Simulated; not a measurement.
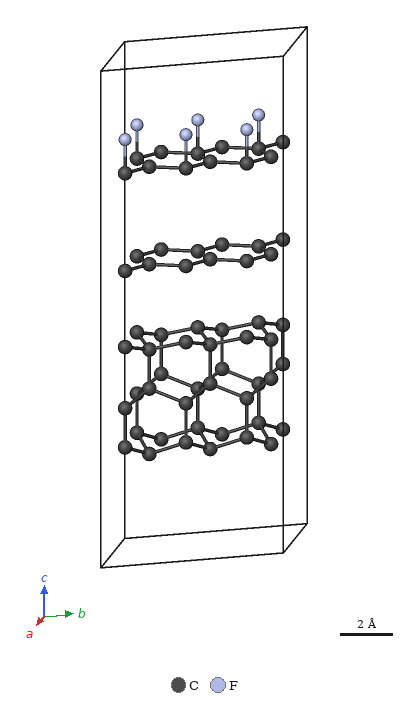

Fig. 1: The starting structure (ball-and-stick view of the 2 × 3 repeat of the cell, with the vacuum cut short, seen slightly off an axis). An atom can appear more than once, as a periodic image. Near neighbours in the periodic cell (some may lie outside the picture): C has 3 C at 1.44 to 1.53 Å; C has 4 C at 1.49 to 1.56 Å; C has 3 C at 1.44 Å and 1 F at 1.34 Å; F has 1 C at 1.34 Å.

## Geometry relaxation, with input and output: C$_{10}$F (part 1 of 3)

C$_{10}$F (slab, 11 atoms in the cell), computed with DFT PBEsol, scalar-relativistic, plane waves, PAW, spin-polarised.

The structure derives from an entry of the Crystallography Open Database. The input holds or restrains some coordinates. It belongs to a series of runs on one base structure; here: F put at a top C site.

## Output
```
Engine: dft, x86_64-unknown-linux-gnu
Pseudopotentials: kind: paw
Pseudopotential: C, paw, valence charge 4, recommended cutoff 420 eV (normal), C.paw
Pseudopotential: F, paw, valence charge 7, recommended cutoff 420 eV (normal), F.paw
Functional definition: PBEsol
  exchange = pbesol_x
  correlation = pbesol_c
Crystal: 11 atoms, lattice volume = 150.569 Å³
Basis set: ecut = 420 eV, 2883 PW (Γ), exchange–correlation on 36×36×384 points (8 copies of the dense FFT grid, shifted against one another)
Bands: 35, of which v1, the nominal top of the filled ones, is band 24 counted from 1 (23 counted from 0)
Symmetry: 6 space group operations
k-points: 19 of 144 (time reversal used)
Non-local potential: C, projectors of the file, l = 0: 2, l = 1: 2, l = 2: 1
Non-local potential: F, projectors of the file, l = 0: 2, l = 1: 2, l = 2: 1
PAW form: soft (Blöchl's): semilocal exchange-correlation on the pseudo side does not see the compensation charge
PAW frozen core: C, regenerated for the run's functional, and the local potential with it (the file was generated under x = pbe(κ = 0.804, μ = 0.2195149727645171), c = pbe(β = 0.06672455060314922))
PAW frozen core: F, regenerated for the run's functional, and the local potential with it (the file was generated under x = pbe(κ = 0.804, μ = 0.2195149727645171), c = pbe(β = 0.06672455060314922))
PAW one-centre angular grid: C, 110 points (default); XC on 64 Gauss nodes
PAW one-centre angular grid: F, 110 points (default); XC on 64 Gauss nodes
Starting moments: Σ|m| = 1 μB on 1 of 11 sites
Initial wavefunctions: pseudopotential atomic-orbital guess
Functional: x = pbesol(κ = 0.804, μ = 0.12345679012345678), c = pbesol(β = 0.046)
SCF iter   1: F=—  HF=-3261.103792 eV  |F-HF|=—  |Δ(HF+E_count)|=         —  Δρ=5.47e-2 (↑5.26e-2 ↓5.47e-2)  dr2=4.09e1  dr2_m=9.01e-1  M=0.134 μB ∫|m|=0.223 μB  β_m=0.30  ethr=3.10e-3  p=-0.000 e·Å  D=-2.61e-7 V/Å  ΔV_dip=0.00 eV  dr2_dipole=2.52e1  V_vac-E_F(+/−)=8.00/8.00 eV  ⟨swp⟩=8.4  Hψ=7403  notcnv=0  defer=58
efield: sawtooth ramp at fractional position 0.0147 (placed from the atoms, in the widest stretch of the axis that holds none; the zero of the levels goes with the place), width 0.0400; the density the first Hamiltonian is built on has a dipole p = -0.000 e·Å; the dipole correction subtracts the counter field D = -2.61e-7 V/Å, which shifts the + side's vacuum level by +0.00 eV against the − side's; the planar-averaged density in the ramp window peaks in size at 7.0e-7 e/Å³
preconditioner: auto → LDOS  [metal: Δε(μ)=0.027 eV  Ē_g=16.470 eV  σ=0.050 eV  W_gap=0.30  n_scr=18 (ndim 8)  ℏωp=20.7 eV  f_vac=0.438  D(μ)=6.85/eV (n_scr^D=24)]
spin=Collinear: LDOS preconditioning applied to the charge; magnetization (m = ρ↑ − ρ↓) channel mixes plain (no charge-response kernel on spin).
SCF iter   2: F=—  HF=-3259.737923 eV  |F-HF|=—  |Δ(HF+E_count)|=    1.37e0  Δρ=5.06e-2 (↑3.79e-2 ↓5.06e-2)  dr2=7.11e1  dr2_m=6.26e-1  M=0.046 μB ∫|m|=0.125 μB  β_m=0.30  ethr=3.10e-3  p=0.098 e·Å  D=1.17e-1 V/Å  ΔV_dip=-3.26 eV  dr2_dipole=4.96e1  V_vac-E_F(+/−)=5.10/8.36 eV  ⟨swp⟩=3.7  Hψ=2743  notcnv=0  defer=211  κ⁻¹=1.0e0(r=1)
SCF iter   3: F=—  HF=-3258.703753 eV  |F-HF|=—  |Δ(HF+E_count)|=    1.03e0  Δρ=3.15e-2 (↑2.73e-2 ↓3.15e-2)  dr2=4.62e0  dr2_m=2.56e-1  M=0.199 μB ∫|m|=0.229 μB  β_m=0.30  ethr=3.10e-3  p=0.048 e·Å  D=5.73e-2 V/Å  ΔV_dip=-1.59 eV  dr2_dipole=3.54e-2  V_vac-E_F(+/−)=6.19/7.78 eV  ⟨swp⟩=2.3  Hψ=1734  notcnv=0  defer=219  κ⁻¹=1.6e-3(r=2)
SCF iter   4: F=—  HF=-3258.922602 eV  |F-HF|=—  |Δ(HF+E_count)|=   2.19e-1  Δρ=2.73e-2 (↑2.71e-2 ↓2.73e-2)  dr2=4.07e1  dr2_m=1.58e-1  M=0.118 μB ∫|m|=0.151 μB  β_m=0.30  ethr=3.10e-3  p=0.052 e·Å  D=6.22e-2 V/Å  ΔV_dip=-1.73 eV  dr2_dipole=9.74e0  V_vac-E_F(+/−)=5.68/7.42 eV  ⟨swp⟩=3.6  Hψ=2936  notcnv=0  defer=193  κ⁻¹=1.5e-3(r=3)
SCF iter   5: F=—  HF=-3257.759982 eV  |F-HF|=—  |Δ(HF+E_count)|=    1.16e0  Δρ=1.19e-2 (↑1.19e-2 ↓1.18e-2)  dr2=5.68e0  dr2_m=7.41e-2  M=0.216 μB ∫|m|=0.233 μB  β_m=0.30  ethr=3.10e-3  p=0.046 e·Å  D=5.48e-2 V/Å  ΔV_dip=-1.52 eV  dr2_dipole=2.89e0  V_vac-E_F(+/−)=5.35/6.87 eV  ⟨swp⟩=3.0  Hψ=1956  notcnv=0  defer=194  κ⁻¹=1.2e-4(r=4)
SCF iter   6: F=—  HF=-3257.874965 eV  |F-HF|=—  |Δ(HF+E_count)|=   1.15e-1  Δρ=1.41e-2 (↑1.38e-2 ↓1.41e-2)  dr2=1.06e1  dr2_m=4.33e-2  M=0.188 μB ∫|m|=0.206 μB  β_m=0.30  ethr=3.10e-3  p=0.027 e·Å  D=3.26e-2 V/Å  ΔV_dip=-0.91 eV  dr2_dipole=1.99e0  V_vac-E_F(+/−)=5.55/6.46 eV  ⟨swp⟩=1.7  Hψ=1701  notcnv=0  defer=194  κ⁻¹=8.4e-5(r=5)
SCF iter   7: F=—  HF=-3257.753760 eV  |F-HF|=—  |Δ(HF+E_count)|=   1.21e-1  Δρ=5.04e-3 (↑4.84e-3 ↓5.04e-3)  dr2=7.38e-2  dr2_m=2.59e-2  M=0.167 μB ∫|m|=0.190 μB  β_m=0.82  ethr=3.10e-3  p=0.026 e·Å  D=3.08e-2 V/Å  ΔV_dip=-0.86 eV  dr2_dipole=4.65e-2  V_vac-E_F(+/−)=5.61/6.47 eV  ⟨swp⟩=2.0  Hψ=1189  notcnv=0  defer=194
Mixer restart at iter 7: flushing history
spin-set hold released at iteration 7 (site moments contracting): the magnetisation degrees of freedom join the quasi-Newton model from the next iteration; the mixer history was flushed
SCF iter   8: F=—  HF=-3257.759125 eV  |F-HF|=—  |Δ(HF+E_count)|=   5.37e-3  Δρ=2.14e-3 (↑1.93e-3 ↓2.14e-3)  dr2=1.89e-2  dr2_m=1.81e-3  M=0.167 μB ∫|m|=0.197 μB  β_m=0.38  ethr=1.57e-4  p=0.023 e·Å  D=2.73e-2 V/Å  ΔV_dip=-0.76 eV  dr2_dipole=6.46e-3  V_vac-E_F(+/−)=5.66/6.42 eV  ⟨swp⟩=2.9  Hψ=2591  notcnv=0  defer=188
density mixer auto → msr1: a metal under ldos (density of states about μ 1.10 of a free-electron gas's, 18 screened modes)
SCF iter   9: F=—  HF=-3257.764390 eV  |F-HF|=—  |Δ(HF+E_count)|=   5.27e-3  Δρ=1.11e-3 (↑9.86e-4 ↓1.11e-3)  dr2=1.41e-2  dr2_m=1.50e-4  M=0.165 μB ∫|m|=0.208 μB  β_m=0.60  ethr=4.01e-5  p=0.020 e·Å  D=2.36e-2 V/Å  ΔV_dip=-0.66 eV  dr2_dipole=5.84e-3  V_vac-E_F(+/−)=5.69/6.34 eV  ⟨swp⟩=2.5  Hψ=1605  notcnv=0  defer=188
SCF iter  10: F=—  HF=-3257.767377 eV  |F-HF|=—  |Δ(HF+E_count)|=   2.99e-3  Δρ=1.12e-3 (↑1.12e-3 ↓4.68e-4)  dr2=9.75e-3  dr2_m=5.03e-4  M=0.167 μB ∫|m|=0.235 μB  β_m=0.80  ethr=2.99e-5  p=0.017 e·Å  D=1.99e-2 V/Å  ΔV_dip=-0.55 eV  dr2_dipole=1.49e-3  V_vac-E_F(+/−)=5.69/6.25 eV  ⟨swp⟩=2.6  Hψ=1599  notcnv=0  defer=190
SCF iter  11: F=—  HF=-3257.769531 eV  |F-HF|=—  |Δ(HF+E_count)|=   2.15e-3  Δρ=1.87e-3 (↑1.87e-3 ↓7.14e-4)  dr2=1.90e-2  dr2_m=2.18e-3  M=0.182 μB ∫|m|=0.322 μB  β_m=0.58  ethr=2.07e-5  p=0.014 e·Å  D=1.65e-2 V/Å  ΔV_dip=-0.46 eV  dr2_dipole=2.58e-3  V_vac-E_F(+/−)=5.71/6.17 eV  ⟨swp⟩=1.9  Hψ=1330  notcnv=0  defer=190
SCF iter  12: F=-3257.782441 eV  HF=-3257.781741 eV  |F-HF|=7.00e-4  |Δ(HF+E_count)|=   1.22e-2  Δρ=3.83e-3 (↑3.44e-3 ↓3.83e-3)  dr2=9.79e-3  dr2_m=1.80e-2  M=0.227 μB ∫|m|=0.612 μB  β_m=0.95  ethr=2.07e-5  p=0.011 e·Å  D=1.37e-2 V/Å  ΔV_dip=-0.38 eV  dr2_dipole=7.87e-3  V_vac-E_F(+/−)=5.71/6.09 eV  ⟨swp⟩=2.3  Hψ=1912  notcnv=0  defer=192
SCF iter  13: F=-3257.779316 eV  HF=-3257.784522 eV  |F-HF|=5.21e-3  |Δ(HF+E_count)|=   2.78e-3  Δρ=4.29e-3 (↑3.60e-3 ↓4.29e-3)  dr2=1.66e-2  dr2_m=2.13e-2  M=0.230 μB ∫|m|=0.652 μB  β_m=0.97  ethr=2.07e-5  p=0.011 e·Å  D=1.37e-2 V/Å  ΔV_dip=-0.38 eV  dr2_dipole=1.05e-2  V_vac-E_F(+/−)=5.71/6.09 eV  ⟨swp⟩=1.3  Hψ=1209  notcnv=0  defer=192
SCF iter  14: F=-3257.786438 eV  HF=-3257.787672 eV  |F-HF|=1.23e-3  |Δ(HF+E_count)|=   3.15e-3  Δρ=4.60e-3 (↑3.89e-3 ↓4.60e-3)  dr2=1.67e-2  dr2_m=2.46e-2  M=0.232 μB ∫|m|=0.691 μB  β_m=0.06  ethr=2.07e-5  p=0.011 e·Å  D=1.36e-2 V/Å  ΔV_dip=-0.38 eV  dr2_dipole=9.87e-3  V_vac-E_F(+/−)=5.71/6.09 eV  ⟨swp⟩=1.0  Hψ=1155  notcnv=0  defer=192
SCF iter  15: F=-3257.799891 eV  HF=-3257.797057 eV  |F-HF|=2.83e-3  |Δ(HF+E_count)|=   9.39e-3  Δρ=5.32e-3 (↑4.52e-3 ↓5.32e-3)  dr2=2.03e-2  dr2_m=3.32e-2  M=0.235 μB ∫|m|=0.788 μB  β_m=0.10  ethr=2.07e-5  p=0.011 e·Å  D=1.33e-2 V/Å  ΔV_dip=-0.37 eV  dr2_dipole=1.09e-2  V_vac-E_F(+/−)=5.71/6.08 eV  ⟨swp⟩=1.3  Hψ=1159  notcnv=0  defer=192
SCF iter  16: F=-3257.845692 eV  HF=-3257.819312 eV  |F-HF|=2.64e-2  |Δ(HF+E_count)|=   2.23e-2  Δρ=6.22e-3 (↑5.53e-3 ↓6.22e-3)  dr2=1.54e-2  dr2_m=4.74e-2  M=0.227 μB ∫|m|=0.954 μB  β_m=0.39  ethr=2.07e-5  p=0.010 e·Å  D=1.26e-2 V/Å  ΔV_dip=-0.35 eV  dr2_dipole=6.46e-3  V_vac-E_F(+/−)=5.71/6.06 eV  ⟨swp⟩=2.1  Hψ=1419  notcnv=0  defer=190
SCF iter  17: F=-3257.648778 eV  HF=-3257.795484 eV  |F-HF|=1.47e-1  |Δ(HF+E_count)|=   2.38e-2  Δρ=5.91e-3 (↑3.80e-3 ↓5.91e-3)  dr2=1.18e-1  dr2_m=3.22e-2  M=0.237 μB ∫|m|=0.785 μB  β_m=0.91  ethr=2.07e-5  p=0.012 e·Å  D=1.42e-2 V/Å  ΔV_dip=-0.40 eV  dr2_dipole=6.48e-2  V_vac-E_F(+/−)=5.72/6.11 eV  ⟨swp⟩=2.6  Hψ=1739  notcnv=0  defer=189  recentre
SCF iter  18: F=-3257.729027 eV  HF=-3257.856370 eV  |F-HF|=1.27e-1  |Δ(HF+E_count)|=   6.09e-2  Δρ=8.11e-3 (↑5.69e-3 ↓8.11e-3)  dr2=1.63e-1  dr2_m=6.46e-2  M=0.166 μB ∫|m|=1.167 μB  β_m=0.92  ethr=2.07e-5  p=0.011 e·Å  D=1.31e-2 V/Å  ΔV_dip=-0.36 eV  dr2_dipole=3.49e-2  V_vac-E_F(+/−)=5.75/6.12 eV  ⟨swp⟩=2.5  Hψ=2693  notcnv=0  defer=184  recentre
SCF iter  19: F=-3257.770296 eV  HF=-3257.783575 eV  |F-HF|=1.33e-2  |Δ(HF+E_count)|=   7.28e-2  Δρ=4.22e-3 (↑4.22e-3 ↓3.25e-3)  dr2=2.20e-2  dr2_m=1.84e-2  M=0.245 μB ∫|m|=0.602 μB  β_m=0.92  ethr=2.07e-5  p=0.009 e·Å  D=1.14e-2 V/Å  ΔV_dip=-0.32 eV  dr2_dipole=1.04e-2  V_vac-E_F(+/−)=5.72/6.04 eV  ⟨swp⟩=2.9  Hψ=2383  notcnv=0  defer=184  recentre
SCF iter  20: F=-3257.855617 eV  HF=-3257.825046 eV  |F-HF|=3.06e-2  |Δ(HF+E_count)|=   4.15e-2  Δρ=6.37e-3 (↑5.63e-3 ↓6.37e-3)  dr2=1.91e-2  dr2_m=4.88e-2  M=0.237 μB ∫|m|=0.968 μB  β_m=0.20  ethr=2.07e-5  p=0.009 e·Å  D=1.10e-2 V/Å  ΔV_dip=-0.31 eV  dr2_dipole=1.28e-4  V_vac-E_F(+/−)=5.74/6.04 eV  ⟨swp⟩=2.2  Hψ=2379  notcnv=0  defer=180
SCF iter  21: F=-3257.843177 eV  HF=-3257.808462 eV  |F-HF|=3.47e-2  |Δ(HF+E_count)|=   1.66e-2  Δρ=5.62e-3 (↑5.29e-3 ↓5.62e-3)  dr2=6.09e-3  dr2_m=4.09e-2  M=0.238 μB ∫|m|=0.869 μB  β_m=0.20  ethr=2.07e-5  p=0.010 e·Å  D=1.17e-2 V/Å  ΔV_dip=-0.33 eV  dr2_dipole=4.32e-4  V_vac-E_F(+/−)=5.72/6.04 eV  ⟨swp⟩=2.0  Hψ=1914  notcnv=0  defer=180
SCF iter  22: F=-3257.891429 eV  HF=-3257.846778 eV  |F-HF|=4.47e-2  |Δ(HF+E_count)|=   3.83e-2  Δρ=6.84e-3 (↑6.24e-3 ↓6.84e-3)  dr2=1.37e-2  dr2_m=5.88e-2  M=0.205 μB ∫|m|=1.104 μB  β_m=0.31  ethr=1.30e-5  p=0.009 e·Å  D=1.12e-2 V/Å  ΔV_dip=-0.31 eV  dr2_dipole=1.47e-3  V_vac-E_F(+/−)=5.73/6.04 eV  ⟨swp⟩=2.0  Hψ=2071  notcnv=0  defer=180
SCF iter  23: F=-3257.990271 eV  HF=-3257.934990 eV  |F-HF|=5.53e-2  |Δ(HF+E_count)|=   8.82e-2  Δρ=6.90e-3 (↑6.67e-3 ↓6.90e-3)  dr2=9.79e-3  dr2_m=6.31e-2  M=0.154 μB ∫|m|=1.434 μB  β_m=0.52  ethr=1.30e-5  p=0.008 e·Å  D=9.23e-3 V/Å  ΔV_dip=-0.26 eV  dr2_dipole=2.75e-4  V_vac-E_F(+/−)=5.74/5.99 eV  ⟨swp⟩=3.0  Hψ=2535  notcnv=0  defer=184
SCF iter  24: F=-3258.074984 eV  HF=-3258.065730 eV  |F-HF|=9.25e-3  |Δ(HF+E_count)|=   1.31e-1  Δρ=2.91e-3 (↑2.91e-3 ↓2.53e-3)  dr2=1.64e-3  dr2_m=9.95e-3  M=0.153 μB ∫|m|=1.790 μB  β_m=0.84  ethr=1.30e-5  p=0.003 e·Å  D=3.34e-3 V/Å  ΔV_dip=-0.09 eV  dr2_dipole=3.07e-4  V_vac-E_F(+/−)=5.73/5.82 eV  ⟨swp⟩=3.2  Hψ=3196  notcnv=0  defer=200
SCF iter  25: F=-3257.976472 eV  HF=-3257.771142 eV  |F-HF|=2.05e-1  |Δ(HF+E_count)|=   2.95e-1  Δρ=1.13e-2 (↑1.13e-2 ↓1.02e-2)  dr2=2.90e-2  dr2_m=1.59e-1  M=0.153 μB ∫|m|=2.216 μB  β_m=0.88  ethr=3.49e-6  p=-0.007 e·Å  D=-8.69e-3 V/Å  ΔV_dip=0.24 eV  dr2_dipole=3.73e-3  V_vac-E_F(+/−)=5.71/5.47 eV  ⟨swp⟩=4.8  Hψ=4614  notcnv=0  defer=215  recentre
SCF iter  26: F=-3258.071906 eV  HF=-3258.082839 eV  |F-HF|=1.09e-2  |Δ(HF+E_count)|=   3.12e-1  Δρ=8.81e-4 (↑8.81e-4 ↓4.53e-4)  dr2=9.35e-3  dr2_m=3.63e-4  M=0.153 μB ∫|m|=1.880 μB  β_m=0.71  ethr=3.49e-6  p=-0.005 e·Å  D=-6.09e-3 V/Å  ΔV_dip=0.17 eV  dr2_dipole=2.26e-3  V_vac-E_F(+/−)=5.72/5.55 eV  ⟨swp⟩=4.7  Hψ=4607  notcnv=0  defer=211
SCF iter  27: F=-3258.071381 eV  HF=-3258.076418 eV  |F-HF|=5.04e-3  |Δ(HF+E_count)|=   6.42e-3  Δρ=1.93e-3 (↑1.93e-3 ↓1.37e-3)  dr2=7.09e-3  dr2_m=3.69e-3  M=0.153 μB ∫|m|=1.840 μB  β_m=0.54  ethr=3.49e-6  p=-0.002 e·Å  D=-2.50e-3 V/Å  ΔV_dip=0.07 eV  dr2_dipole=2.16e-3  V_vac-E_F(+/−)=5.73/5.66 eV  ⟨swp⟩=3.0  Hψ=2721  notcnv=0  defer=203
SCF iter  28: F=-3258.074602 eV  HF=-3258.069992 eV  |F-HF|=4.61e-3  |Δ(HF+E_count)|=   6.43e-3  Δρ=2.47e-3 (↑2.47e-3 ↓2.14e-3)  dr2=2.21e-3  dr2_m=7.25e-3  M=0.153 μB ∫|m|=1.813 μB  β_m=0.75  ethr=3.49e-6  p=-0.001 e·Å  D=-1.79e-3 V/Å  ΔV_dip=0.05 eV  dr2_dipole=1.02e-3  V_vac-E_F(+/−)=5.73/5.68 eV  ⟨swp⟩=2.1  Hψ=2008  notcnv=0  defer=203
SCF iter  29: F=-3258.081816 eV  HF=-3258.081940 eV  |F-HF|=1.24e-4  |Δ(HF+E_count)|=   1.19e-2  Δρ=4.80e-4 (↑3.61e-4 ↓4.80e-4)  dr2=3.84e-4  dr2_m=2.35e-4  M=0.153 μB ∫|m|=1.896 μB  β_m=0.79  ethr=3.49e-6  p=-0.002 e·Å  D=-2.13e-3 V/Å  ΔV_dip=0.06 eV  dr2_dipole=1.92e-7  V_vac-E_F(+/−)=5.73/5.67 eV  ⟨swp⟩=3.0  Hψ=2457  notcnv=0  defer=203
SCF iter  30: F=-3258.081995 eV  HF=-3258.082157 eV  |F-HF|=1.61e-4  |Δ(HF+E_count)|=   2.17e-4  Δρ=2.80e-4 (↑2.80e-4 ↓1.78e-4)  dr2=2.47e-4  dr2_m=6.91e-5  M=0.153 μB ∫|m|=1.920 μB  β_m=0.67  ethr=8.17e-7  p=-0.002 e·Å  D=-2.70e-3 V/Å  ΔV_dip=0.08 eV  dr2_dipole=4.61e-7  V_vac-E_F(+/−)=5.73/5.65 eV  ⟨swp⟩=2.3  Hψ=2320  notcnv=0  defer=205
SCF iter  31: F=-3258.082030 eV  HF=-3258.082035 eV  |F-HF|=4.99e-6  |Δ(HF+E_count)|=   1.22e-4  Δρ=3.69e-4 (↑3.69e-4 ↓2.71e-4)  dr2=1.61e-4  dr2_m=1.39e-4  M=0.153 μB ∫|m|=1.924 μB  β_m=0.68  ethr=5.25e-7  p=-0.002 e·Å  D=-2.51e-3 V/Å  ΔV_dip=0.07 eV  dr2_dipole=3.49e-6  V_vac-E_F(+/−)=5.73/5.66 eV  ⟨swp⟩=1.8  Hψ=1403  notcnv=0  defer=210
SCF iter  32: F=-3258.082246 eV  HF=-3258.082253 eV  |F-HF|=6.83e-6  |Δ(HF+E_count)|=   2.18e-4  Δρ=5.52e-5 (↑5.52e-5 ↓4.47e-5)  dr2=9.97e-6  dr2_m=2.61e-6  M=0.153 μB ∫|m|=1.915 μB  β_m=0.63  ethr=3.42e-7  p=-0.002 e·Å  D=-2.09e-3 V/Å  ΔV_dip=0.06 eV  dr2_dipole=6.76e-8  V_vac-E_F(+/−)=5.73/5.67 eV  ⟨swp⟩=2.2  Hψ=1968  notcnv=0  defer=210
SCF iter  33: F=-3258.082254 eV  HF=-3258.082254 eV  |F-HF|=4.74e-8  |Δ(HF+E_count)|=   8.42e-7  Δρ=1.60e-5 (↑1.60e-5 ↓1.51e-5)  dr2=4.00e-7  dr2_m=2.84e-7  M=0.153 μB ∫|m|=1.913 μB  ethr=2.12e-8  p=-0.002 e·Å  D=-2.02e-3 V/Å  ΔV_dip=0.06 eV  dr2_dipole=2.90e-8  V_vac-E_F(+/−)=5.73/5.67 eV  ⟨swp⟩=26.9  Hψ=15834  notcnv=0
at 6 of the mixer's solves, the last at iteration 23, it left a direction of its history that read negative out of its fit and stepped the other way along it
SCF 1 converged in 33 iterations: F = -3258.082254 eV  dr2 = 4.00e-7
  greatest PAW one-centre occupation: 0.945 electrons in one spin orbital (limit 2), on the F atom at site 10 (counted from 0), in its partial waves of l = 0
```

Cost: the PBEsol relaxation behind this (11 atoms in its input) needed 96 s of wall time on 2 threads of Intel Xeon 6975P-C (Granite Rapids), with a peak memory of 0.73 GiB. Command: `dft run input.yaml --threads 2 --pin off --max-ram 5120MiB --backend cpu --events-out ev --progress --plain --runs-dir out`. The host was shared with other jobs. The program was a development build.
